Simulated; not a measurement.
# Run report: Hf8HO17, geometry relaxation (part 2 of 5)

The same run, continued: Hf8HO17 (slab, 26 atoms in the cell); DFT PBE+D3(BJ), scalar-relativistic, plane waves, PAW, spin-polarised; cutoff 420 eV, 3×3×1 k-mesh, Gaussian smearing of 0.05 eV, collinear spins. The structure derives from an entry of the Crystallography Open Database. The input holds or restrains some coordinates. It belongs to a series of runs on one base structure; here: 1 OH a cell, anchor, over a top O site.

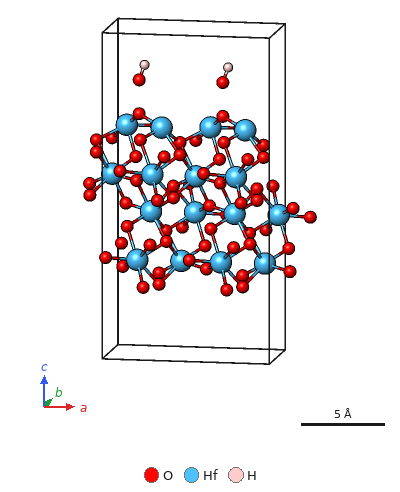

Fig. 1: The structure as given in the input (ball-and-stick view of the 2 × 1 repeat of the cell, with the vacuum cut short, seen slightly off an axis; bonded neighbours outside the cell are drawn too). An atom can appear more than once, as a periodic image.

## Log, continued
```
SCF iter   1: F=—  HF=-135503.291924 eV  |F-HF|=—  |Δ(HF+E_count)|=         —  Δρ=6.28e-2 (↑6.18e-2 ↓6.28e-2)  dr2=1.88e2  dr2_m=3.74e-1  M=1.000 μB ∫|m|=1.043 μB  β_m=1.00  ethr=3.10e-3  p=0.000 e·Å  D=4.68e-8 V/Å  ΔV_dip=-0.00 eV  dr2_dipole=3.81e1  V_vac-E_F(+/−)=7.49/7.49 eV  ⟨swp⟩=5.2  Hψ=6625  notcnv=0  defer=92
Mixer restart at iter 1: flushing history
efield: sawtooth ramp at fractional position 0.9854 (placed from the atoms, in the widest stretch of the axis that holds none; the zero of the levels goes with the place), width 0.0400; the density the first Hamiltonian is built on has a dipole p = 0.000 e·Å; the dipole correction subtracts the counter field D = 4.68e-8 V/Å, which shifts the + side's vacuum level by -0.00 eV against the − side's; the planar-averaged density in the ramp window peaks in size at 6.4e-7 e/Å³
preconditioner: auto → LDOS  [metal: Δε(μ)=0.039 eV  Ē_g=17.786 eV  σ=0.050 eV  W_gap=0.39  n_scr=156 (ndim 8)  ℏωp=23.1 eV  f_vac=0.562  D(μ)=7.64/eV (n_scr^D=32)]
spin=Collinear: LDOS preconditioning applied to the charge; magnetization (m = ρ↑ − ρ↓) channel mixes plain (no charge-response kernel on spin).
SCF iter   2: F=—  HF=-136080.646629 eV  |F-HF|=—  |Δ(HF+E_count)|=    5.77e2  Δρ=3.54e-1 (↑3.52e-1 ↓3.54e-1)  dr2=6.20e4  dr2_m=1.03e0  M=0.420 μB ∫|m|=0.539 μB  β_m=0.04  ethr=3.10e-3  p=4.561 e·Å  D=1.08e0 V/Å  ΔV_dip=-30.95 eV  dr2_dipole=5.01e4  V_vac-E_F(+/−)=-6.64/24.31 eV  ⟨swp⟩=41.8  Hψ=31840  notcnv=4  defer=286  recentre
density mixer auto → msr1: a metal under ldos (density of states about μ 1.61 of a free-electron gas's, 156 screened modes)
SCF iter   3: F=—  HF=-135497.857983 eV  |F-HF|=—  |Δ(HF+E_count)|=    5.83e2  Δρ=5.82e-2 (↑5.71e-2 ↓5.82e-2)  dr2=1.70e2  dr2_m=3.91e-1  M=1.000 μB ∫|m|=1.048 μB  β_m=0.02  ethr=3.10e-3  p=0.049 e·Å  D=1.16e-2 V/Å  ΔV_dip=-0.33 eV  dr2_dipole=3.71e1  V_vac-E_F(+/−)=7.48/7.81 eV  ⟨swp⟩=15.0  Hψ=18286  notcnv=0  defer=242
SCF iter   4: F=—  HF=-135492.078207 eV  |F-HF|=—  |Δ(HF+E_count)|=    5.78e0  Δρ=5.51e-2 (↑5.37e-2 ↓5.51e-2)  dr2=1.54e2  dr2_m=3.96e-1  M=1.000 μB ∫|m|=1.055 μB  β_m=0.03  ethr=3.10e-3  p=0.166 e·Å  D=3.93e-2 V/Å  ΔV_dip=-1.13 eV  dr2_dipole=3.51e1  V_vac-E_F(+/−)=7.70/8.83 eV  ⟨swp⟩=4.5  Hψ=2503  notcnv=0  defer=267
SCF iter   5: F=—  HF=-135480.340218 eV  |F-HF|=—  |Δ(HF+E_count)|=    1.17e1  Δρ=4.44e-2 (↑4.26e-2 ↓4.44e-2)  dr2=8.54e1  dr2_m=1.98e-1  M=0.388 μB ∫|m|=0.572 μB  β_m=0.07  ethr=3.10e-3  p=0.401 e·Å  D=9.50e-2 V/Å  ΔV_dip=-2.72 eV  dr2_dipole=9.62e0  V_vac-E_F(+/−)=6.46/9.18 eV  ⟨swp⟩=9.0  Hψ=3789  notcnv=0  defer=260
SCF iter   6: F=—  HF=-135491.469580 eV  |F-HF|=—  |Δ(HF+E_count)|=    1.11e1  Δρ=7.07e-2 (↑6.78e-2 ↓7.07e-2)  dr2=1.92e3  dr2_m=7.36e-1  M=0.052 μB ∫|m|=0.292 μB  β_m=0.06  ethr=3.10e-3  p=1.035 e·Å  D=2.45e-1 V/Å  ΔV_dip=-7.02 eV  dr2_dipole=1.01e3  V_vac-E_F(+/−)=3.97/11.00 eV  ⟨swp⟩=9.2  Hψ=5537  notcnv=0  defer=260  recentre
SCF iter   7: F=—  HF=-135520.586033 eV  |F-HF|=—  |Δ(HF+E_count)|=         —  Δρ=9.34e-2 (↑9.07e-2 ↓9.34e-2)  dr2=3.98e3  dr2_m=9.87e-1  M=0.010 μB ∫|m|=0.190 μB  β_m=1.00  ethr=3.10e-3  p=1.221 e·Å  D=2.89e-1 V/Å  ΔV_dip=-8.28 eV  dr2_dipole=2.06e3  V_vac-E_F(+/−)=3.95/12.25 eV  ⟨swp⟩=11.1  Hψ=5397  notcnv=0  defer=264  κ⁻¹=1.4e-7(r=5)
SCF iter   8: F=—  HF=-135633.694398 eV  |F-HF|=—  |Δ(HF+E_count)|=    1.13e2  Δρ=1.16e-1 (↑1.14e-1 ↓1.16e-1)  dr2=6.79e3  dr2_m=7.55e-1  M=0.002 μB ∫|m|=0.267 μB  β_m=0.10  ethr=1.61e-5  p=2.299 e·Å  D=5.45e-1 V/Å  ΔV_dip=-15.60 eV  dr2_dipole=3.52e3  V_vac-E_F(+/−)=1.75/17.36 eV  ⟨swp⟩=14.3  Hψ=10745  notcnv=0  defer=281
SCF iter   9: F=—  HF=-135608.180231 eV  |F-HF|=—  |Δ(HF+E_count)|=    2.55e1  Δρ=1.07e-1 (↑1.05e-1 ↓1.07e-1)  dr2=4.75e3  dr2_m=7.39e-1  M=-0.037 μB ∫|m|=0.254 μB  β_m=0.20  ethr=1.61e-5  p=2.168 e·Å  D=5.14e-1 V/Å  ΔV_dip=-14.71 eV  dr2_dipole=2.45e3  V_vac-E_F(+/−)=2.42/17.14 eV  ⟨swp⟩=12.0  Hψ=7599  notcnv=0  defer=258
SCF iter  10: F=—  HF=-135567.581910 eV  |F-HF|=—  |Δ(HF+E_count)|=    4.06e1  Δρ=9.00e-2 (↑8.85e-2 ↓9.00e-2)  dr2=2.71e3  dr2_m=5.75e-1  M=-0.108 μB ∫|m|=0.295 μB  β_m=0.02  ethr=1.61e-5  p=1.786 e·Å  D=4.23e-1 V/Å  ΔV_dip=-12.12 eV  dr2_dipole=1.38e3  V_vac-E_F(+/−)=3.52/15.64 eV  ⟨swp⟩=8.7  Hψ=7677  notcnv=0  defer=269
SCF iter  11: F=—  HF=-135546.616743 eV  |F-HF|=—  |Δ(HF+E_count)|=    2.10e1  Δρ=7.82e-2 (↑7.68e-2 ↓7.82e-2)  dr2=1.61e3  dr2_m=4.86e-1  M=-0.089 μB ∫|m|=0.325 μB  β_m=0.08  ethr=1.61e-5  p=1.400 e·Å  D=3.32e-1 V/Å  ΔV_dip=-9.50 eV  dr2_dipole=8.00e2  V_vac-E_F(+/−)=5.03/14.54 eV  ⟨swp⟩=8.8  Hψ=6805  notcnv=0  defer=263
SCF iter  12: F=—  HF=-135515.888311 eV  |F-HF|=—  |Δ(HF+E_count)|=    3.07e1  Δρ=6.18e-2 (↑6.14e-2 ↓6.18e-2)  dr2=5.82e2  dr2_m=2.00e-1  M=-0.053 μB ∫|m|=0.387 μB  β_m=0.11  ethr=1.61e-5  p=0.352 e·Å  D=8.35e-2 V/Å  ΔV_dip=-2.39 eV  dr2_dipole=2.21e2  V_vac-E_F(+/−)=9.25/11.67 eV  ⟨swp⟩=11.8  Hψ=8388  notcnv=0  defer=273
SCF iter  13: F=—  HF=-135472.711753 eV  |F-HF|=—  |Δ(HF+E_count)|=    4.32e1  Δρ=3.31e-2 (↑3.19e-2 ↓3.31e-2)  dr2=7.43e1  dr2_m=8.02e-2  M=0.668 μB ∫|m|=0.961 μB  β_m=0.17  ethr=1.61e-5  p=-0.570 e·Å  D=-1.35e-1 V/Å  ΔV_dip=3.87 eV  dr2_dipole=9.30e0  V_vac-E_F(+/−)=11.93/8.11 eV  ⟨swp⟩=11.5  Hψ=8629  notcnv=0  defer=253
SCF iter  14: F=—  HF=-135473.573193 eV  |F-HF|=—  |Δ(HF+E_count)|=   8.61e-1  Δρ=4.56e-2 (↑4.52e-2 ↓4.56e-2)  dr2=2.77e2  dr2_m=9.38e-2  M=0.209 μB ∫|m|=0.444 μB  β_m=0.24  ethr=1.61e-5  p=0.048 e·Å  D=1.15e-2 V/Å  ΔV_dip=-0.33 eV  dr2_dipole=9.84e1  V_vac-E_F(+/−)=7.80/8.15 eV  ⟨swp⟩=10.8  Hψ=7572  notcnv=0  defer=251  recentre
SCF iter  15: F=—  HF=-135479.170694 eV  |F-HF|=—  |Δ(HF+E_count)|=    5.60e0  Δρ=3.47e-2 (↑3.20e-2 ↓3.47e-2)  dr2=8.94e1  dr2_m=2.64e-1  M=1.000 μB ∫|m|=1.133 μB  β_m=0.28  ethr=1.61e-5  p=-0.775 e·Å  D=-1.84e-1 V/Å  ΔV_dip=5.26 eV  dr2_dipole=4.28e1  V_vac-E_F(+/−)=9.52/4.28 eV  ⟨swp⟩=13.1  Hψ=10575  notcnv=0  defer=269
SCF iter  16: F=—  HF=-135473.285111 eV  |F-HF|=—  |Δ(HF+E_count)|=         —  Δρ=2.28e-2 (↑2.00e-2 ↓2.28e-2)  dr2=7.09e1  dr2_m=1.85e-1  M=1.000 μB ∫|m|=1.086 μB  β_m=0.28  ethr=1.61e-5  p=-0.563 e·Å  D=-1.33e-1 V/Å  ΔV_dip=3.82 eV  dr2_dipole=4.03e1  V_vac-E_F(+/−)=8.66/4.86 eV  ⟨swp⟩=8.1  Hψ=6973  notcnv=0  defer=274
Mixer restart at iter 16: flushing history
SCF iter  17: F=—  HF=-135655.897081 eV  |F-HF|=—  |Δ(HF+E_count)|=    1.83e2  Δρ=1.20e-1 (↑1.19e-1 ↓1.20e-1)  dr2=8.78e3  dr2_m=5.59e-1  M=0.005 μB ∫|m|=0.155 μB  β_m=0.06  ethr=1.61e-5  p=2.273 e·Å  D=5.39e-1 V/Å  ΔV_dip=-15.42 eV  dr2_dipole=4.20e3  V_vac-E_F(+/−)=2.39/17.82 eV  ⟨swp⟩=19.0  Hψ=14440  notcnv=0  defer=295  recentre
SCF iter  18: F=—  HF=-135471.792696 eV  |F-HF|=—  |Δ(HF+E_count)|=    1.84e2  Δρ=2.02e-2 (↑1.73e-2 ↓2.02e-2)  dr2=6.62e1  dr2_m=1.70e-1  M=1.000 μB ∫|m|=1.083 μB  β_m=0.10  ethr=1.61e-5  p=-0.480 e·Å  D=-1.14e-1 V/Å  ΔV_dip=3.26 eV  dr2_dipole=3.90e1  V_vac-E_F(+/−)=8.60/5.36 eV  ⟨swp⟩=10.8  Hψ=11007  notcnv=0  defer=266
SCF iter  19: F=—  HF=-135468.700785 eV  |F-HF|=—  |Δ(HF+E_count)|=    3.09e0  Δρ=1.67e-2 (↑1.42e-2 ↓1.67e-2)  dr2=5.70e1  dr2_m=1.31e-1  M=1.000 μB ∫|m|=1.075 μB  β_m=0.09  ethr=1.61e-5  p=-0.172 e·Å  D=-4.08e-2 V/Å  ΔV_dip=1.17 eV  dr2_dipole=3.39e1  V_vac-E_F(+/−)=8.19/7.03 eV  ⟨swp⟩=7.9  Hψ=5077  notcnv=0  defer=261
SCF iter  20: F=—  HF=-135466.796390 eV  |F-HF|=—  |Δ(HF+E_count)|=    1.90e0  Δρ=2.02e-2 (↑1.67e-2 ↓2.02e-2)  dr2=3.93e1  dr2_m=2.96e-1  M=0.251 μB ∫|m|=0.367 μB  β_m=0.38  ethr=1.61e-5  p=0.334 e·Å  D=7.91e-2 V/Å  ΔV_dip=-2.26 eV  dr2_dipole=1.95e1  V_vac-E_F(+/−)=5.90/8.17 eV  ⟨swp⟩=7.9  Hψ=5746  notcnv=0  defer=275
SCF iter  21: F=—  HF=-135466.379836 eV  |F-HF|=—  |Δ(HF+E_count)|=   4.17e-1  Δρ=1.42e-2 (↑1.23e-2 ↓1.42e-2)  dr2=1.31e1  dr2_m=1.38e-1  M=0.480 μB ∫|m|=0.554 μB  β_m=0.69  ethr=1.61e-5  p=0.350 e·Å  D=8.29e-2 V/Å  ΔV_dip=-2.37 eV  dr2_dipole=5.61e0  V_vac-E_F(+/−)=5.74/8.12 eV  ⟨swp⟩=6.8  Hψ=4922  notcnv=0  defer=273
SCF iter  22: F=—  HF=-135466.962355 eV  |F-HF|=—  |Δ(HF+E_count)|=   5.83e-1  Δρ=1.24e-2 (↑1.24e-2 ↓1.21e-2)  dr2=2.75e1  dr2_m=5.58e-3  M=0.553 μB ∫|m|=0.738 μB  β_m=0.51  ethr=1.61e-5  p=0.225 e·Å  D=5.33e-2 V/Å  ΔV_dip=-1.53 eV  dr2_dipole=1.40e1  V_vac-E_F(+/−)=6.12/7.64 eV  ⟨swp⟩=6.4  Hψ=5137  notcnv=0  defer=270
SCF iter  23: F=—  HF=-135466.164293 eV  |F-HF|=—  |Δ(HF+E_count)|=   7.98e-1  Δρ=9.13e-3 (↑7.76e-3 ↓9.13e-3)  dr2=5.99e0  dr2_m=6.77e-2  M=0.756 μB ∫|m|=0.804 μB  β_m=0.59  ethr=1.61e-5  p=0.446 e·Å  D=1.06e-1 V/Å  ΔV_dip=-3.03 eV  dr2_dipole=2.89e0  V_vac-E_F(+/−)=5.12/8.15 eV  ⟨swp⟩=6.8  Hψ=5049  notcnv=0  defer=273
SCF iter  24: F=—  HF=-135466.331066 eV  |F-HF|=—  |Δ(HF+E_count)|=   1.67e-1  Δρ=1.12e-2 (↑8.58e-3 ↓1.12e-2)  dr2=1.20e1  dr2_m=1.20e-1  M=0.822 μB ∫|m|=0.895 μB  β_m=0.41  ethr=1.61e-5  p=0.487 e·Å  D=1.16e-1 V/Å  ΔV_dip=-3.31 eV  dr2_dipole=6.75e0  V_vac-E_F(+/−)=4.87/8.17 eV  ⟨swp⟩=4.2  Hψ=3650  notcnv=0  defer=271
SCF iter  25: F=—  HF=-135466.152070 eV  |F-HF|=—  |Δ(HF+E_count)|=   1.79e-1  Δρ=5.79e-3 (↑5.79e-3 ↓5.69e-3)  dr2=4.58e0  dr2_m=3.77e-3  M=0.882 μB ∫|m|=0.922 μB  β_m=0.47  ethr=1.61e-5  p=0.337 e·Å  D=7.99e-2 V/Å  ΔV_dip=-2.29 eV  dr2_dipole=2.01e0  V_vac-E_F(+/−)=5.68/7.97 eV  ⟨swp⟩=5.4  Hψ=4821  notcnv=0  defer=275
SCF iter  26: F=—  HF=-135466.084005 eV  |F-HF|=—  |Δ(HF+E_count)|=   6.81e-2  Δρ=3.65e-3 (↑3.51e-3 ↓3.65e-3)  dr2=1.06e0  dr2_m=4.21e-3  M=1.174 μB ∫|m|=1.206 μB  β_m=0.45  ethr=1.61e-5  p=0.353 e·Å  D=8.37e-2 V/Å  ΔV_dip=-2.40 eV  dr2_dipole=3.92e-1  V_vac-E_F(+/−)=5.68/8.08 eV  ⟨swp⟩=3.4  Hψ=3434  notcnv=0  defer=275
SCF iter  27: F=—  HF=-135466.059297 eV  |F-HF|=—  |Δ(HF+E_count)|=   2.47e-2  Δρ=1.62e-3 (↑1.61e-3 ↓1.62e-3)  dr2=1.34e-1  dr2_m=3.32e-3  M=1.363 μB ∫|m|=1.395 μB  β_m=0.53  ethr=1.61e-5  p=0.373 e·Å  D=8.85e-2 V/Å  ΔV_dip=-2.53 eV  dr2_dipole=4.76e-2  V_vac-E_F(+/−)=5.61/8.14 eV  ⟨swp⟩=3.3  Hψ=3275  notcnv=0  defer=275
SCF iter  28: F=—  HF=-135466.064559 eV  |F-HF|=—  |Δ(HF+E_count)|=   5.26e-3  Δρ=1.62e-3 (↑1.51e-3 ↓1.62e-3)  dr2=7.30e-2  dr2_m=2.26e-3  M=1.403 μB ∫|m|=1.438 μB  β_m=0.49  ethr=1.61e-5  p=0.364 e·Å  D=8.62e-2 V/Å  ΔV_dip=-2.47 eV  dr2_dipole=3.07e-4  V_vac-E_F(+/−)=5.66/8.13 eV  ⟨swp⟩=2.0  Hψ=3166  notcnv=0  defer=273
SCF iter  29: F=—  HF=-135466.065433 eV  |F-HF|=—  |Δ(HF+E_count)|=         —  Δρ=1.66e-3 (↑1.66e-3 ↓1.46e-3)  dr2=1.31e-1  dr2_m=2.14e-3  M=1.473 μB ∫|m|=1.512 μB  β_m=0.49  ethr=1.61e-5  p=0.359 e·Å  D=8.51e-2 V/Å  ΔV_dip=-2.44 eV  dr2_dipole=4.19e-2  V_vac-E_F(+/−)=5.69/8.13 eV  ⟨swp⟩=2.2  Hψ=3098  notcnv=0  defer=273
Mixer restart at iter 29: flushing history
SCF iter  30: F=—  HF=-135466.061541 eV  |F-HF|=—  |Δ(HF+E_count)|=   3.89e-3  Δρ=1.43e-3 (↑1.43e-3 ↓8.04e-4)  dr2=5.38e-2  dr2_m=3.99e-3  M=1.537 μB ∫|m|=1.576 μB  β_m=0.53  ethr=1.61e-5  p=0.362 e·Å  D=8.58e-2 V/Å  ΔV_dip=-2.46 eV  dr2_dipole=1.95e-2  V_vac-E_F(+/−)=5.68/8.14 eV  ⟨swp⟩=1.7  Hψ=2054  notcnv=0  defer=273
SCF iter  31: F=—  HF=-135466.071198 eV  |F-HF|=—  |Δ(HF+E_count)|=   9.66e-3  Δρ=2.13e-3 (↑2.13e-3 ↓1.90e-3)  dr2=2.06e-2  dr2_m=2.43e-2  M=1.737 μB ∫|m|=1.778 μB  β_m=0.25  ethr=1.61e-5  p=0.365 e·Å  D=8.66e-2 V/Å  ΔV_dip=-2.48 eV  dr2_dipole=4.82e-4  V_vac-E_F(+/−)=5.65/8.13 eV  ⟨swp⟩=2.0  Hψ=3092  notcnv=0  defer=273
SCF iter  32: F=-135466.096748 eV  HF=-135466.308116 eV  |F-HF|=2.11e-1  |Δ(HF+E_count)|=         —  Δρ=7.97e-3 (↑7.34e-3 ↓7.97e-3)  dr2=1.12e-1  dr2_m=4.01e-1  M=2.324 μB ∫|m|=2.391 μB  β_m=0.80  ethr=6.61e-6  p=0.367 e·Å  D=8.70e-2 V/Å  ΔV_dip=-2.49 eV  dr2_dipole=4.75e-2  V_vac-E_F(+/−)=5.60/8.09 eV  ⟨swp⟩=2.9  Hψ=3195  notcnv=0  defer=273
SCF iter  33: F=—  HF=-135466.268734 eV  |F-HF|=—  |Δ(HF+E_count)|=   3.94e-2  Δρ=4.47e-3 (↑2.95e-3 ↓4.47e-3)  dr2=9.40e-2  dr2_m=9.03e-2  M=2.336 μB ∫|m|=2.453 μB  β_m=0.90  ethr=6.61e-6  p=0.359 e·Å  D=8.51e-2 V/Å  ΔV_dip=-2.44 eV  dr2_dipole=3.07e-2  V_vac-E_F(+/−)=5.61/8.04 eV  ⟨swp⟩=3.9  Hψ=4181  notcnv=0  defer=273
SCF iter  34: F=—  HF=-135466.272162 eV  |F-HF|=—  |Δ(HF+E_count)|=   3.43e-3  Δρ=2.42e-3 (↑1.35e-3 ↓2.42e-3)  dr2=4.87e-2  dr2_m=1.80e-2  M=2.295 μB ∫|m|=2.478 μB  β_m=0.85  ethr=6.61e-6  p=0.347 e·Å  D=8.22e-2 V/Å  ΔV_dip=-2.35 eV  dr2_dipole=5.58e-3  V_vac-E_F(+/−)=5.63/7.98 eV  ⟨swp⟩=4.4  Hψ=5041  notcnv=0  defer=270
SCF iter  35: F=—  HF=-135466.270969 eV  |F-HF|=—  |Δ(HF+E_count)|=   1.19e-3  Δρ=1.69e-3 (↑8.39e-4 ↓1.69e-3)  dr2=2.03e-2  dr2_m=8.30e-3  M=2.269 μB ∫|m|=2.477 μB  β_m=0.93  ethr=6.61e-6  p=0.343 e·Å  D=8.13e-2 V/Å  ΔV_dip=-2.33 eV  dr2_dipole=8.09e-4  V_vac-E_F(+/−)=5.64/7.96 eV  ⟨swp⟩=2.2  Hψ=3503  notcnv=0  defer=270
SCF iter  36: F=—  HF=-135466.273727 eV  |F-HF|=—  |Δ(HF+E_count)|=   2.76e-3  Δρ=7.24e-4 (↑4.75e-4 ↓7.24e-4)  dr2=5.70e-3  dr2_m=1.54e-3  M=2.247 μB ∫|m|=2.487 μB  β_m=0.96  ethr=6.53e-6  p=0.339 e·Å  D=8.03e-2 V/Å  ΔV_dip=-2.30 eV  dr2_dipole=6.50e-4  V_vac-E_F(+/−)=5.64/7.94 eV  ⟨swp⟩=2.5  Hψ=3113  notcnv=0  defer=270
SCF iter  37: F=—  HF=-135466.275930 eV  |F-HF|=—  |Δ(HF+E_count)|=   2.20e-3  Δρ=6.70e-4 (↑5.69e-4 ↓6.70e-4)  dr2=9.28e-3  dr2_m=6.07e-4  M=2.248 μB ∫|m|=2.507 μB  β_m=0.70  ethr=1.83e-6  p=0.339 e·Å  D=8.02e-2 V/Å  ΔV_dip=-2.30 eV  dr2_dipole=2.33e-4  V_vac-E_F(+/−)=5.63/7.93 eV  ⟨swp⟩=3.0  Hψ=4306  notcnv=0  defer=270
SCF iter  38: F=—  HF=-135466.273909 eV  |F-HF|=—  |Δ(HF+E_count)|=   2.02e-3  Δρ=6.46e-4 (↑4.30e-4 ↓6.46e-4)  dr2=1.64e-3  dr2_m=1.86e-3  M=2.242 μB ∫|m|=2.508 μB  β_m=0.75  ethr=1.83e-6  p=0.340 e·Å  D=8.05e-2 V/Å  ΔV_dip=-2.30 eV  dr2_dipole=6.35e-4  V_vac-E_F(+/−)=5.63/7.93 eV  ⟨swp⟩=2.1  Hψ=3190  notcnv=0  defer=270
SCF iter  39: F=—  HF=-135466.274005 eV  |F-HF|=—  |Δ(HF+E_count)|=   9.65e-5  Δρ=1.71e-4 (↑1.35e-4 ↓1.71e-4)  dr2=2.62e-4  dr2_m=1.10e-4  M=2.243 μB ∫|m|=2.496 μB  β_m=0.83  ethr=5.28e-7  p=0.342 e·Å  D=8.10e-2 V/Å  ΔV_dip=-2.32 eV  dr2_dipole=9.63e-6  V_vac-E_F(+/−)=5.62/7.94 eV  ⟨swp⟩=2.5  Hψ=3591  notcnv=0  defer=270
SCF iter  40: F=—  HF=-135466.274124 eV  |F-HF|=—  |Δ(HF+E_count)|=   1.19e-4  Δρ=1.34e-4 (↑9.94e-5 ↓1.34e-4)  dr2=2.58e-4  dr2_m=3.76e-5  M=2.235 μB ∫|m|=2.487 μB  β_m=0.71  ethr=8.42e-8  p=0.342 e·Å  D=8.11e-2 V/Å  ΔV_dip=-2.32 eV  dr2_dipole=1.92e-6  V_vac-E_F(+/−)=5.62/7.94 eV  ⟨swp⟩=3.0  Hψ=3844  notcnv=0  defer=270
```

The PBE+D3(BJ) relaxation behind this (26 atoms in its input) needed 22 min of wall time on 8 threads of Intel Xeon Platinum 8259CL (Skylake/Cascade Lake), with a peak memory of 5.5 GiB. Command: `dft run input.yaml --threads 8 --pin off --max-ram 20480MiB --backend cpu --events-out ev --progress --plain --runs-dir out`. The host was shared with other jobs. The program was a development build.
